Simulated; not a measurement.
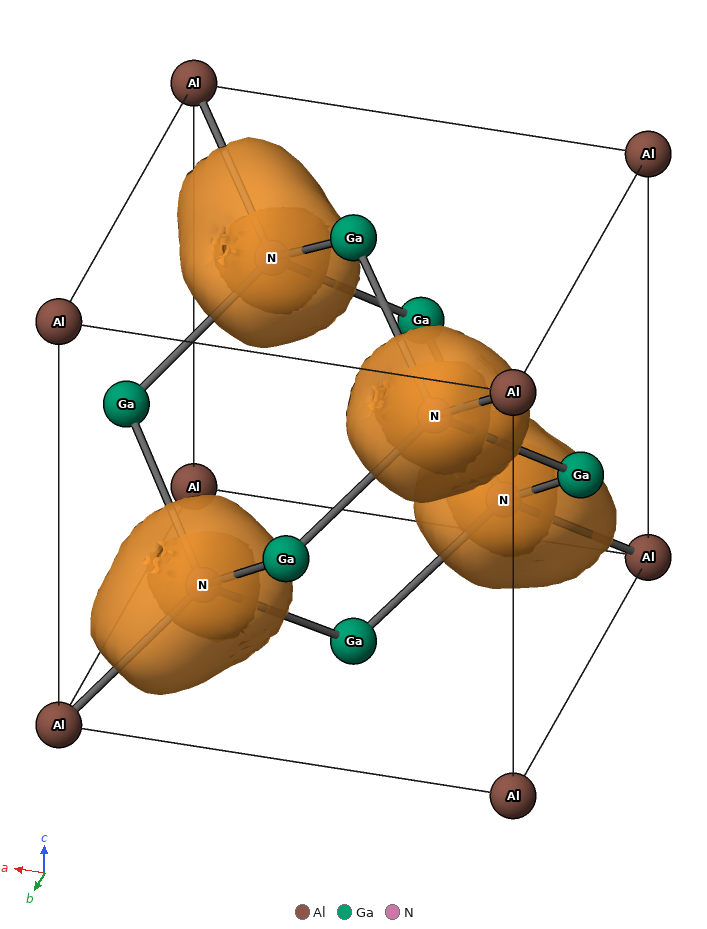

AlGa3N4. Isosurface of the ELF at 0.75 (orange), seen at an oblique angle. Only the valence region is drawn (cores and ρ < 0.01 e/Å³ removed). Sticks mark near contacts.

Space group P-43m; a cell that goes back to a database of computed crystals (as listed there, or changed since), not necessarily the ambient phase.

All numbers below come from DFT LDA, scalar-relativistic, plane waves, PAW.

Core electrons are frozen (PAW), and the valence fields are smoothed inside the atomic spheres.

### Describe the localisation domains.

The surface consists of four regions on N in which the atom's valence shell and bonds are merged, counted in one cell of 8 atoms. Any copies at cell faces, edges or corners count once. Along the contacts the grid gives the following. Al–N (1.88 Å): the ELF peaks at about 0.90 between the atoms, as expected for a shared but strongly polarised pair. Ga–N (1.93 Å): the ELF peaks at about 0.85 in the valence shell of N, 0.7 Å from its nucleus, and is about 0.50 at the midpoint.

### Does the calculation give a band gap?

It is gapped, with a Kohn–Sham gap of 2.6 eV on the k-point mesh, an upper bound to the gap of this method.

A run of the LDA cell relaxation behind this (8 atoms in its input) needed 23 s (wall time) on 2 threads of Intel Xeon Platinum 8375C (Ice Lake), with a peak memory of 0.43 GiB. The command was `dft run input.yaml --threads 2 --pin off --max-ram 6144MiB --backend cpu --events-out ev --progress --plain --runs-dir out`. The host was shared, and the program was a development build.
